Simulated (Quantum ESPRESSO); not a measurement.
Single-point calculation of LuAs

The run: single-point calculation of LuAs (Fm-3m, 2 atoms in the cell). Method and program: Kohn-Sham DFT of a periodic cell, LDA, SSSP 1.3 efficiency PBE, no spin polarisation (Quantum ESPRESSO 7.5).

The structure derives from a Materials Project entry.

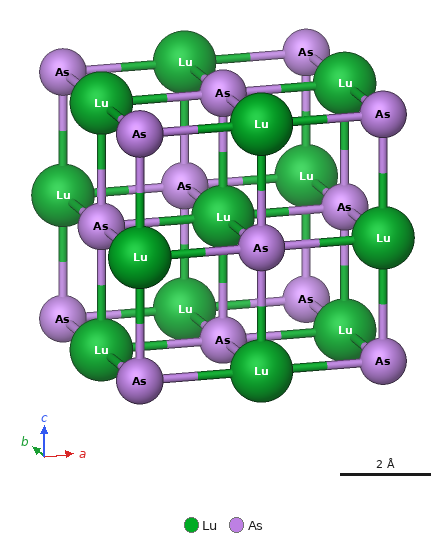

**Figure 1.** The structure as given in the input (ball-and-stick view of the cell 4 times as large as that of the calculation, set on its symmetry axes, seen slightly off an axis). Near neighbours in the crystal (not all of them lie inside the picture): Lu has 6 As at 2.84 Å; As has 6 Lu at 2.84 Å.

Input:
```
&CONTROL
  calculation = 'scf'
  prefix = 'pwscf'
  outdir = './tmp'
  pseudo_dir = './pseudo'
  tprnfor = .true.
  tstress = .true.
  disk_io = 'nowf'
/
&SYSTEM
  ibrav = 0
  nat = 2
  ntyp = 2
  ecutwfc = 55
  ecutrho = 440
  nbnd = 22
  input_dft = 'pz'
  occupations = 'smearing'
  smearing = 'fd'
  degauss = 0.00367493
/
&ELECTRONS
  conv_thr = 4d-10
  electron_maxstep = 120
  mixing_beta = 0.5
/
ATOMIC_SPECIES
Lu   174.9668 Lu.paw.z_25.atompaw.wentzcovitch.v1.2.upf
As    74.9216 As.pbe-n-rrkjus_psl.0.2.UPF
CELL_PARAMETERS angstrom
   0.0000000000    2.8381907470    2.8381907470
   2.8381907470    0.0000000000    2.8381907470
   2.8381907470    2.8381907470    0.0000000000
ATOMIC_POSITIONS crystal
Lu     0.5000000000    0.5000000000    0.5000000000
As     0.0000000000    0.0000000000    0.0000000000
K_POINTS automatic
8 8 8 0 0 0
```

Launch command:
```bash
OMP_NUM_THREADS=1 pw.x -in pw.in > pw.out
```

The program's output:
```
This program is part of the open-source Quantum ESPRESSO suite
     for quantum simulation of materials; please cite
         "P. Giannozzi et al., J. Phys.:Condens. Matter 21 395502 (2009);
         "P. Giannozzi et al., J. Phys.:Condens. Matter 29 465901 (2017);
         "P. Giannozzi et al., J. Chem. Phys. 152 154105 (2020);
          URL
     in publications or presentations arising from this work. More details at

     file Lu.paw.z_25.atompaw.wentzcovitch.v1.2.upf: wavefunction(s)  6S 0P 5D 0D 0F renormalized

     IMPORTANT: XC functional enforced from input :
     Exchange-correlation= PZ
                           (   1   1   0   0   0   0   0)
     Any further DFT definition will be discarded
     Please, verify this is what you really want

     Message from routine setup:
     using ibrav=0 with symmetry is DISCOURAGED, use correct ibrav instead

     G-vector sticks info
     --------------------
     sticks:   dense  smooth     PW     G-vecs:    dense   smooth      PW
     Sum        1735     859    253                47855    16889    2741

     Using Slab Decomposition

     bravais-lattice index     =            0
     lattice parameter (alat)  =       7.5850  a.u.
     unit-cell volume          =     308.5683 (a.u.)^3
     number of atoms/cell      =            2
     number of atomic types    =            2
     number of electrons       =        30.00
     number of Kohn-Sham states=           22
     kinetic-energy cutoff     =      55.0000  Ry
     charge density cutoff     =     440.0000  Ry
     scf convergence threshold =      4.0E-10
     mixing beta               =       0.5000
     number of iterations used =            8  plain     mixing
     Exchange-correlation= PZ
                           (   1   1   0   0   0   0   0)

     celldm(1)=   7.584998  celldm(2)=   0.000000  celldm(3)=   0.000000
     celldm(4)=   0.000000  celldm(5)=   0.000000  celldm(6)=   0.000000

     crystal axes: (cart. coord. in units of alat)
               a(1) = (   0.000000   0.707107   0.707107 )
               a(2) = (   0.707107   0.000000   0.707107 )
               a(3) = (   0.707107   0.707107   0.000000 )

     reciprocal axes: (cart. coord. in units 2 pi/alat)
               b(1) = ( -0.707107  0.707107  0.707107 )
               b(2) = (  0.707107 -0.707107  0.707107 )
               b(3) = (  0.707107  0.707107 -0.707107 )

     PseudoPot. # 1 for Lu read from file:
     Lu.paw.z_25.atompaw.wentzcovitch.v1.2.upf
     Pseudo is Projector augmented-wave + core cor, Zval = 25.0
     Generated using ATOMPAW code
     Shape of augmentation charge: BESSEL
     Using radial grid of 1118 points,  8 beta functions with:
                l(1) =   0
                l(2) =   0
                l(3) =   1
                l(4) =   1
                l(5) =   2
                l(6) =   2
                l(7) =   3
                l(8) =   3
     Q(r) pseudized with 0 coefficients

     PseudoPot. # 2 for As read from file:
     As.pbe-n-rrkjus_psl.0.2.UPF
     Pseudo is Ultrasoft + core correction, Zval =  5.0
     Generated using "atomic" code by A. Dal Corso  v.5.0.99 svn rev. 10869
     Using radial grid of 1209 points,  4 beta functions with:
                l(1) =   0
                l(2) =   0
                l(3) =   1
                l(4) =   1
     Q(r) pseudized with 0 coefficients

     atomic species   valence    mass     pseudopotential
     Lu               25.00   174.96680     Lu( 1.00)
     As                5.00    74.92160     As( 1.00)

     48 Sym. Ops., with inversion, found

   Cartesian axes

     site n.     atom                  positions (alat units)
         1        Lu     tau(   1) = (   0.7071068   0.7071068   0.7071068  )
         2        As     tau(   2) = (   0.0000000   0.0000000   0.0000000  )

     number of k points=    29  Fermi-Dirac smearing, width (Ry)=  0.0037
                       cart. coord. in units 2pi/alat
        k(    1) = (   0.0000000   0.0000000   0.0000000), wk =   0.0039062
        k(    2) = (   0.0883883   0.0883883  -0.0883883), wk =   0.0312500
        k(    3) = (   0.1767767   0.1767767  -0.1767767), wk =   0.0312500
        k(    4) = (   0.2651650   0.2651650  -0.2651650), wk =   0.0312500
        k(    5) = (  -0.3535534  -0.3535534   0.3535534), wk =   0.0156250
        k(    6) = (   0.1767767   0.0000000   0.0000000), wk =   0.0234375
        k(    7) = (   0.2651650   0.0883883  -0.0883883), wk =   0.0937500
        k(    8) = (   0.3535534   0.1767767  -0.1767767), wk =   0.0937500
        k(    9) = (  -0.2651650  -0.4419417   0.4419417), wk =   0.0937500
        k(   10) = (  -0.1767767  -0.3535534   0.3535534), wk =   0.0937500
        k(   11) = (  -0.0883883  -0.2651650   0.2651650), wk =   0.0937500
        k(   12) = (   0.0000000  -0.1767767   0.1767767), wk =   0.0468750
        k(   13) = (   0.3535534   0.0000000   0.0000000), wk =   0.0234375
        k(   14) = (   0.4419417   0.0883883  -0.0883883), wk =   0.0937500
        k(   15) = (  -0.1767767  -0.5303301   0.5303301), wk =   0.0937500
        k(   16) = (  -0.0883883  -0.4419417   0.4419417), wk =   0.0937500
        k(   17) = (   0.0000000  -0.3535534   0.3535534), wk =   0.0468750
        k(   18) = (   0.5303301  -0.0000000   0.0000000), wk =   0.0234375
        k(   19) = (  -0.0883883  -0.6187184   0.6187184), wk =   0.0937500
        k(   20) = (   0.0000000  -0.5303301   0.5303301), wk =   0.0468750
        k(   21) = (  -0.7071068   0.0000000   0.0000000), wk =   0.0117188
        k(   22) = (   0.3535534   0.1767767   0.0000000), wk =   0.0937500
        k(   23) = (  -0.2651650  -0.4419417   0.6187184), wk =   0.1875000
        k(   24) = (  -0.1767767  -0.3535534   0.5303301), wk =   0.0937500
        k(   25) = (  -0.1767767  -0.5303301   0.7071068), wk =   0.0937500
        k(   26) = (  -0.0883883  -0.4419417   0.6187184), wk =   0.1875000
        k(   27) = (   0.0000000  -0.3535534   0.5303301), wk =   0.0937500
        k(   28) = (  -0.7071068   0.1767767  -0.0000000), wk =   0.0468750
        k(   29) = (  -0.7071068   0.3535534   0.0000000), wk =   0.0234375

     Dense  grid:    47855 G-vectors     FFT dimensions: (  54,  54,  54)

     Smooth grid:    16889 G-vectors     FFT dimensions: (  36,  36,  36)

     Initial potential from superposition of free atoms

     starting charge      29.9960, renormalised to      30.0000
     Starting wfcs are   36 randomized atomic wfcs

     Self-consistent Calculation

     iteration #  1     ecut=    55.00 Ry     beta= 0.50
     Davidson diagonalization with overlap
     ethr =  1.00E-02,  avg # of iterations =  6.6

     Threshold (ethr) on eigenvalues was too large:
     Diagonalizing with lowered threshold

     Davidson diagonalization with overlap
     ethr =  2.88E-04,  avg # of iterations =  3.4

     total energy              =   -1081.01702709 Ry
     estimated scf accuracy    <       0.08360824 Ry

     iteration #  2     ecut=    55.00 Ry     beta= 0.50
     Davidson diagonalization with overlap
     ethr =  2.79E-04,  avg # of iterations =  2.2

     total energy              =   -1081.04012983 Ry
     estimated scf accuracy    <       0.01238130 Ry

     iteration #  3     ecut=    55.00 Ry     beta= 0.50
     Davidson diagonalization with overlap
     ethr =  4.13E-05,  avg # of iterations =  3.2

     total energy              =   -1081.04339336 Ry
     estimated scf accuracy    <       0.00102774 Ry

     iteration #  4     ecut=    55.00 Ry     beta= 0.50
     Davidson diagonalization with overlap
     ethr =  3.43E-06,  avg # of iterations =  3.7

     total energy              =   -1081.04342810 Ry
     estimated scf accuracy    <       0.00005625 Ry

     iteration #  5     ecut=    55.00 Ry     beta= 0.50
     Davidson diagonalization with overlap
     ethr =  1.88E-07,  avg # of iterations =  2.1

     total energy              =   -1081.04342982 Ry
     estimated scf accuracy    <       0.00000252 Ry

     iteration #  6     ecut=    55.00 Ry     beta= 0.50
     Davidson diagonalization with overlap
     ethr =  8.40E-09,  avg # of iterations =  2.4

     total energy              =   -1081.04343025 Ry
     estimated scf accuracy    <       0.00000091 Ry

     iteration #  7     ecut=    55.00 Ry     beta= 0.50
     Davidson diagonalization with overlap
     ethr =  3.03E-09,  avg # of iterations =  2.9

     total energy              =   -1081.04343091 Ry
     estimated scf accuracy    <       0.00000017 Ry

     iteration #  8     ecut=    55.00 Ry     beta= 0.50
     Davidson diagonalization with overlap
     ethr =  5.55E-10,  avg # of iterations =  2.0

     total energy              =   -1081.04343094 Ry
     estimated scf accuracy    <       0.00000002 Ry

     iteration #  9     ecut=    55.00 Ry     beta= 0.50
     Davidson diagonalization with overlap
     ethr =  5.77E-11,  avg # of iterations =  2.5

     End of self-consistent calculation

          k = 0.0000 0.0000 0.0000 (  2109 PWs)   bands (ev):

   -44.0411 -14.6651 -14.6651 -14.6651   0.5078   7.1990   7.1990   7.1990
     7.2333   7.2802   7.2802   7.2802  12.7567  12.7567  12.7567  13.4724
    13.4724  13.4724  14.3820  14.3820  15.3657  20.2730

          k = 0.0884 0.0884-0.0884 (  2118 PWs)   bands (ev):

   -44.0406 -14.6859 -14.6671 -14.6671   0.7033   7.1932   7.2068   7.2068
     7.2363   7.2752   7.2752   7.2804  11.1636  11.8560  11.8560  13.8206
    13.8206  13.8717  15.4871  15.4871  16.6755  20.8884

          k = 0.1768 0.1768-0.1768 (  2115 PWs)   bands (ev):

   -44.0393 -14.7355 -14.6718 -14.6718   1.2348   7.1769   7.2280   7.2280
     7.2436   7.2641   7.2641   7.2809   9.2287  10.8406  10.8406  14.1534
    14.5292  14.5292  17.3558  17.3558  18.4728  21.1638

          k = 0.2652 0.2652-0.2652 (  2126 PWs)   bands (ev):

   -44.0380 -14.7842 -14.6765 -14.6765   1.9032   7.1358   7.2479   7.2479
     7.2507   7.2598   7.2598   7.2814   7.7432  10.1840  10.1840  14.8032
    15.5132  15.5132  17.6601  19.0819  19.0819  21.2119

          k =-0.3536-0.3536 0.3536 (  2120 PWs)   bands (ev):

   -44.0375 -14.8042 -14.6785 -14.6785   2.2545   6.9586   7.2466   7.2466
     7.2494   7.2696   7.2696   7.2816   7.2911   9.9575   9.9575  15.8264
    16.1420  16.1420  16.1766  19.3606  19.3606  20.9726

          k = 0.1768 0.0000 0.0000 (  2125 PWs)   bands (ev):

   -44.0404 -14.6841 -14.6720 -14.6720   0.7586   7.2001   7.2052   7.2052
     7.2373   7.2755   7.2759   7.2759  10.7042  11.9832  11.9832  13.0610
    14.5296  14.6974  14.6974  15.0848  17.7109  21.1037

          k = 0.2652 0.0884-0.0884 (  2117 PWs)   bands (ev):

   -44.0394 -14.7204 -14.6788 -14.6758   1.1488   7.1915   7.2176   7.2242
     7.2434   7.2644   7.2685   7.2763   9.4593  10.9912  11.2999  13.2841
    14.8232  14.9550  16.1126  16.5613  19.4804  21.5091

          k = 0.3536 0.1768-0.1768 (  2116 PWs)   bands (ev):

   -44.0381 -14.7668 -14.6835 -14.6825   1.7332   7.1770   7.2404   7.2474
     7.2511   7.2532   7.2628   7.2767   8.1993  10.1372  10.5559  13.9007
    15.6385  15.6953  17.5465  17.9007  19.0898  21.2608

          k =-0.2652-0.4419 0.4419 (  2122 PWs)   bands (ev):

   -44.0373 -14.7944 -14.6900 -14.6834   2.1865   7.1516   7.2475   7.2516
     7.2631   7.2675   7.2698   7.2759   7.3934   9.8065  10.1063  14.8709
    16.1786  16.2316  16.9124  18.5706  19.3326  20.9933

          k =-0.1768-0.3536 0.3536 (  2126 PWs)   bands (ev):

   -44.0375 -14.7880 -14.6935 -14.6785   2.0946   7.1580   7.2492   7.2499
     7.2565   7.2591   7.2677   7.2759   7.5520   9.9347  10.0507  15.1532
    15.5323  16.1049  17.2620  17.9683  20.1802  21.0645

          k =-0.0884-0.2652 0.2652 (  2125 PWs)   bands (ev):

   -44.0385 -14.7522 -14.6901 -14.6717   1.5534   7.1782   7.2309   7.2437
     7.2486   7.2553   7.2637   7.2775   8.5824  10.4005  10.4479  14.5650
    14.6585  15.6458  16.4973  18.4207  19.2338  21.6146

          k = 0.0000-0.1768 0.1768 (  2123 PWs)   bands (ev):

   -44.0398 -14.7096 -14.6793 -14.6670   1.0012   7.1894   7.2116   7.2219
     7.2408   7.2662   7.2723   7.2782   9.9907  11.0878  11.2433  13.9050
    14.6469  14.6815  14.9656  17.2023  18.2274  21.6182

          k = 0.3536 0.0000 0.0000 (  2141 PWs)   bands (ev):

   -44.0387 -14.7269 -14.6886 -14.6886   1.3226   7.2167   7.2167   7.2198
     7.2479   7.2648   7.2666   7.2666   8.9845  11.4295  11.4295  12.2871
    14.9147  15.6550  16.2767  16.2767  20.2854  21.5897

          k = 0.4419 0.0884-0.0884 (  2120 PWs)   bands (ev):

   -44.0377 -14.7552 -14.6984 -14.6954   1.6771   7.2113   7.2264   7.2496
     7.2547   7.2552   7.2633   7.2675   8.4979  10.4976  11.0275  12.7070
    15.5603  16.0567  16.8978  17.2049  18.6590  21.6996

          k =-0.1768-0.5303 0.5303 (  2126 PWs)   bands (ev):

   -44.0369 -14.7746 -14.7138 -14.6953   2.0372   7.2088   7.2416   7.2520
     7.2576   7.2658   7.2682   7.2703   8.1309   9.6356  10.5058  13.5079
    16.2735  16.4361  17.2858  17.7636  18.1768  21.0772

          k =-0.0884-0.4419 0.4419 (  2132 PWs)   bands (ev):

   -44.0368 -14.7731 -14.7264 -14.6884   2.1677   7.2077   7.2501   7.2531
     7.2600   7.2619   7.2685   7.2806   7.8928   9.4430  10.1819  14.6210
    15.8605  15.8912  17.1883  18.5872  18.8425  21.4003

          k = 0.0000-0.3536 0.3536 (  2119 PWs)   bands (ev):

   -44.0375 -14.7629 -14.7176 -14.6786   1.9510   7.1972   7.2386   7.2555
     7.2565   7.2565   7.2588   7.2726   8.0632   9.7998  10.1514  15.0602
    15.6745  15.9942  16.1303  17.8981  20.6200  21.3496

          k = 0.5303-0.0000 0.0000 (  2120 PWs)   bands (ev):

   -44.0370 -14.7659 -14.7052 -14.7052   1.7465   7.2197   7.2197   7.2546
     7.2601   7.2603   7.2629   7.2629   8.5651  11.2568  11.2568  11.6845
    15.3517  15.6019  17.0034  17.0034  18.1836  23.3678

          k =-0.0884-0.6187 0.6187 (  2135 PWs)   bands (ev):

   -44.0365 -14.7736 -14.7182 -14.7072   1.9033   7.2163   7.2242   7.2514
     7.2626   7.2639   7.2644   7.2661   8.7217  10.1745  10.9964  12.3550
    15.6147  15.9967  16.8862  17.0421  18.1252  22.4814

          k = 0.0000-0.5303 0.5303 (  2141 PWs)   bands (ev):

   -44.0364 -14.7613 -14.7423 -14.7003   2.0772   7.2131   7.2387   7.2518
     7.2577   7.2656   7.2661   7.2735   8.8617   9.0280  10.5382  13.2587
    16.2359  16.3986  16.8373  17.3031  18.7018  21.7893

          k =-0.7071 0.0000 0.0000 (  2100 PWs)   bands (ev):

   -44.0363 -14.7810 -14.7121 -14.7121   1.8512   7.2174   7.2174   7.2504
     7.2623   7.2640   7.2640   7.2657   8.8099  11.2464  11.2464  11.4662
    14.7542  15.5528  16.9950  16.9950  18.1614  23.1381

          k = 0.3536 0.1768 0.0000 (  2111 PWs)   bands (ev):

   -44.0383 -14.7446 -14.6971 -14.6792   1.5347   7.1967   7.2240   7.2423
     7.2501   7.2560   7.2645   7.2728   8.6857  10.5530  10.6273  13.5779
    15.3243  15.8698  16.0787  17.7982  19.4691  21.3963

          k =-0.2652-0.4419 0.6187 (  2126 PWs)   bands (ev):

   -44.0373 -14.7705 -14.7096 -14.6861   1.9772   7.2013   7.2411   7.2522
     7.2548   7.2615   7.2638   7.2716   8.0275   9.8436  10.2447  14.2267
    15.8458  16.1865  16.9315  17.7860  19.6249  20.8969

          k =-0.1768-0.3536 0.5303 (  2132 PWs)   bands (ev):

   -44.0369 -14.7819 -14.7127 -14.6904   2.1842   7.2047   7.2474   7.2563
     7.2597   7.2657   7.2675   7.2835   7.7236   9.5980  10.1001  14.9974
    15.1651  16.3880  17.6727  17.8897  19.0285  21.7458

          k =-0.1768-0.5303 0.7071 (  2120 PWs)   bands (ev):

   -44.0369 -14.7660 -14.7149 -14.7015   1.9031   7.2170   7.2276   7.2528
     7.2593   7.2630   7.2638   7.2680   8.4658  10.1970  10.4015  13.1946
    15.5249  16.3687  16.9508  17.7362  18.0362  21.7683

          k =-0.0884-0.4419 0.6187 (  2142 PWs)   bands (ev):

   -44.0365 -14.7636 -14.7331 -14.7045   2.0922   7.2148   7.2387   7.2503
     7.2602   7.2630   7.2654   7.2771   8.5783   9.4051  10.1227  13.9357
    15.5791  16.2138  17.0186  17.4746  19.3337  21.6440

          k = 0.0000-0.3536 0.5303 (  2128 PWs)   bands (ev):

   -44.0366 -14.7601 -14.7381 -14.6964   2.1292   7.2134   7.2442   7.2519
     7.2571   7.2639   7.2662   7.2791   8.2664   9.4168  10.0520  14.8159
    15.1044  16.1514  16.8336  18.0290  19.8006  21.7104

          k =-0.7071 0.1768-0.0000 (  2142 PWs)   bands (ev):

   -44.0363 -14.7709 -14.7222 -14.7137   1.9772   7.2178   7.2253   7.2502
     7.2613   7.2630   7.2656   7.2702   8.9186  10.0920  10.1218  13.0796
    15.1740  16.5558  16.7976  17.0006  18.4860  22.3652

          k =-0.7071 0.3536 0.0000 (  2148 PWs)   bands (ev):

   -44.0363 -14.7466 -14.7466 -14.7153   2.1134   7.2175   7.2417   7.2417
     7.2610   7.2610   7.2655   7.2810   9.3073   9.3073   9.3398  15.0406
    15.0406  15.2677  17.0062  17.3445  21.1346  21.6584

     the Fermi energy is    11.9977 ev

!    total energy              =   -1081.04343095 Ry
     estimated scf accuracy    <          5.6E-11 Ry
     smearing contrib. (-TS)   =      -0.00017213 Ry
     internal energy E=F+TS    =   -1081.04325882 Ry

     The total energy is F=E-TS. E is the sum of the following terms:
     one-electron contribution =    -458.86421049 Ry
     hartree contribution      =     206.69654834 Ry
     xc contribution           =     -50.26437317 Ry
     ewald contribution        =    -303.22105642 Ry
     one-center paw contrib.   =    -475.39016707 Ry

     convergence has been achieved in   9 iterations

     Forces acting on atoms (cartesian axes, Ry/au):

     atom    1 type  1   force =    -0.00000000   -0.00000000    0.00000000
     atom    2 type  2   force =     0.00000000    0.00000000   -0.00000000

     Total force =     0.000000     Total SCF correction =     0.000000

     Computing stress (Cartesian axis) and pressure

          total   stress  (Ry/bohr**3)                   (kbar)     P=      -49.24
  -0.00033474   0.00000000  -0.00000000          -49.24        0.00       -0.00
   0.00000000  -0.00033474  -0.00000000            0.00      -49.24       -0.00
  -0.00000000  -0.00000000  -0.00033474           -0.00       -0.00      -49.24

=------------------------------------------------------------------------------=
   JOB DONE.
=------------------------------------------------------------------------------=
```

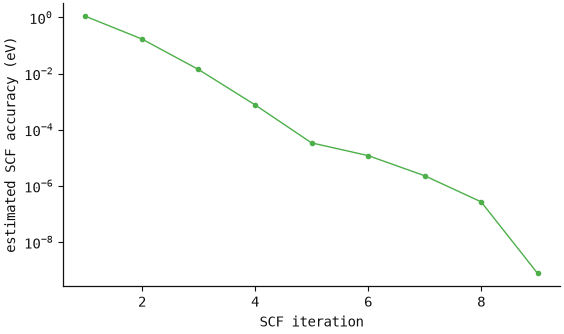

**Figure 2.** Convergence of the self-consistent field: estimated SCF accuracy against the iteration. The field takes 9 iterations in all.

Key numbers:

| quantity | value |
| --- | --- |
| outcome | converged |
| space group (tolerance 0.01 Å) | Fm-3m (225) |
| electrons treated | 30 |
| free energy | −14708.3452 eV |
| Fermi energy | 11.998 eV |
| gap on the k-point mesh | none (metallic) |
| pressure | −4.92 GPa |
| largest force (length of the vector) | under 0.001 eV/Å |
| hardware | 1 thread of Arm Neoverse V2, 24 GiB of memory available, shared host |
| wall time | 34 s |
| peak memory | 0.51 GiB |

Remarks:

Also noted for this run: potentials made for another functional. Points of doubt noted for this run: potentials made for another functional.
